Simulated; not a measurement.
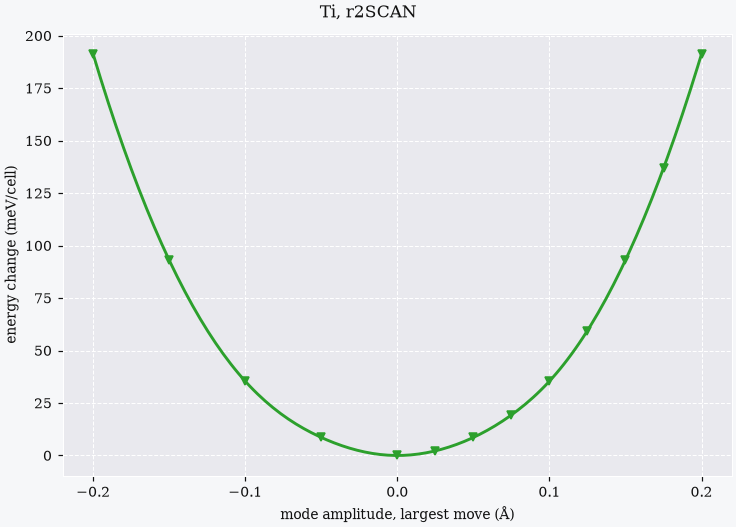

The plot gives the computed energy change against mode amplitude for Ti, space group Im-3m (No. 229).

Structure:
```yaml
crystal:
  lattice:
    - [-1.64100, 1.64100, 1.64100]
    - [1.64100, -1.64100, 1.64100]
    - [3.28200, 3.28200, 0.00000]
  atoms:
    - { symbol: Ti, position: [0.00000, 0.00000, 0.00000] }
    - { symbol: Ti, position: [0.50000, 0.50000, 0.50000] }
```

Displacement pattern for amplitude 1 (x, y, z for each atom, in the order of the cell):
| atom | x | y | z |
| --- | --- | --- | --- |
| Ti1 | 0.71 | 0.71 | 0.00 |
| Ti2 | −0.71 | −0.71 | 0.00 |

Method: a normal mode of the cell frozen into a crystal at growing amplitude, by plane-wave density functional theory with PAW datasets, free energies less that of the undisturbed cell, pressure positive in compression; scalar-relativistic. Level: r2SCAN, no spin polarisation.

wave cutoff 500 eV; k mesh 18×18×10; occupations Gaussian; smearing width 0.15 eV; k shift (0, 0, 0) (mesh steps); start as given.

The points at mode amplitude −0.15, −0.05, 0.1 and 0.2 follow from computed ones by symmetry.

From this curve and the settings, what does the calculation give for the force along the mode and pressure at the same points?

The force along the mode falls from 2.40 eV/Å at mode amplitude −0.200 Å to −2.40 eV/Å at 0.200 Å, and changes sign near 0.000 Å. The pressure goes from 1.418 GPa at mode amplitude −0.200 Å to 1.418 GPa at 0.200 Å, not monotonically, with a low of −2.831 GPa at 0.000 Å, and changes sign near −0.163 Å and 0.164 Å.

```csv
"mode amplitude, largest move (Å)",force along the mode (eV/Å),pressure (GPa)
-0.200,2.40,1.418
-0.150,1.55,-0.482
-0.100,0.79,-1.843
-0.050,0.34,-2.587
0.000,0.00,-2.831
0.025,-0.17,-2.770
0.050,-0.34,-2.587
0.075,-0.52,-2.286
0.100,-0.79,-1.843
0.125,-1.15,-1.234
0.150,-1.55,-0.482
0.175,-1.96,0.403
0.200,-2.40,1.418
```

Keep in mind: reference crystal is not relaxed.

Time and hardware: 9 of the runs behind this (r2SCAN single point; inputs of 2 atoms) needed 19 to 24 s of wall time each (median 19 s), on 2 threads of Arm Neoverse V1. Launch command: `dft run input.yaml --threads 2 --pin off --max-ram 5120MiB --backend cpu --events-out ev --progress --plain --runs-dir out`. The hosts were shared, and the program was a development build.
